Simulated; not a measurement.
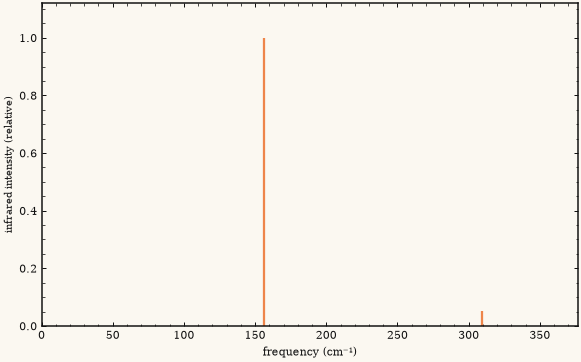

The figure shows the infrared spectrum of the zone-centre phonons for HfS₂, space group P-3m1 (No. 164). The spectrum is scaled to its strongest line. These are zero-field (TO) frequencies; inactive modes don't show.

Starting cell:
```
CELL_PARAMETERS angstrom
3.53957 0.00000 0.00000
-1.76979 3.06536 0.00000
0.00000 0.00000 5.58561
ATOMIC_POSITIONS crystal
Hf 0.00000 0.00000 0.00000
S 0.66667 0.33333 0.74034
S 0.33333 0.66667 0.25966
```

Calculation: infrared-active and silent optical phonons at the zone centre of an insulator with atoms at rest in the given cell, intensity summed over the level, zero macroscopic field, imaginary frequencies are negative; PAW. Level: LDA, no spin polarisation.

| setting | value |
| --- | --- |
| wave cutoff | 420 eV |
| k mesh | 12×12×6 |
| occupations | fixed |
| pressure | 1 GPa |

Question: Which are the strongest infrared lines?

Answer: The strongest infrared line is at 156.5 cm⁻¹, and no other reaches 6 % of it.

Caveats: a crossing between the sampled k points may be missed; response not fully shown to be converged on the k mesh.

The LDA phonon run behind this took 15 min (wall time) on one thread of Intel Xeon at 2.5 GHz (Skylake/Cascade Lake), with a peak memory of 1.8 GiB. Command: `dft run input.yaml --threads 1 --pin off --max-ram 3072MiB --backend cpu --events-out ev --progress --plain --runs-dir out`. The host was shared with other jobs. The program was a development build.
